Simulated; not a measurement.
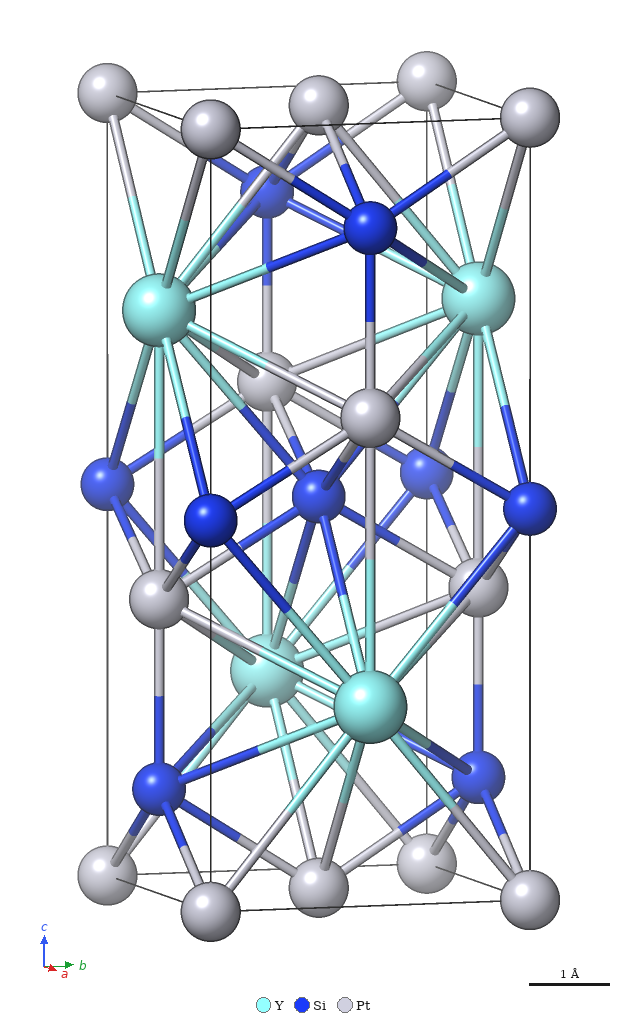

Shown here is a ball-and-stick view of the crystal, taken slightly off an axis. Lines trace the edges of the conventional unit cell.

YSi2Pt2, space group P4/nmm (No. 129), a = 4.203 Å, b = 4.203 Å, c = 9.864 Å, α = 90.00°, β = 90.00°, γ = 90.00°. The initial geometry was a structure listed in the Materials Project. Earlier steps of the study may have refined or changed the cell and positions. The program was used for an electronic-structure calculation on it.

This one geometry was computed with an electronic-structure code (DFT, plane waves, PAW) at four levels of theory: PBE, PBEsol, r2SCAN and PBE with spin-orbit coupling.

**Which level gives the highest pressure at this volume, and what does that say about its equilibrium volume?**

Highest: PBE (0.0 GPa) and PBE with spin-orbit coupling (-0.4 GPa), which points to the largest equilibrium volume. Lowest, with the smallest volume: PBEsol (-5.0 GPa). Levels within 0.5 GPa of each other can't be told apart.

**How does the band gap change with the level of theory?**

All levels give a metal.

**Collect the results in a table.**

| level | cutoff (eV) | k-mesh of the run's cell | gap (eV) | pressure (GPa) |
| --- | --- | --- | --- | --- |
| PBE | 420 | 8×8×4 | metal | 0.0 |
| PBEsol | 420 | 8×8×4 | metal | -5.0 |
| r2SCAN | 500 | 8×8×4 | metal | -2.6 |
| PBE with spin-orbit coupling | 420 | 8×8×4 | metal | -0.4 |

Gaps are taken on the k-mesh, the band path or extra points of each run.

Wall time of the runs with 10 atoms in the input: PBE single point, 2.5 min; PBEsol single point, 2.7 min; r2SCAN single point, 3.8 min; PBE single point with spin-orbit coupling, 5.7 min. They ran on 2 threads of Intel Xeon Platinum 8259CL (Skylake/Cascade Lake). Each time covers all that its run computed. The hosts were shared, and the program was a development build.
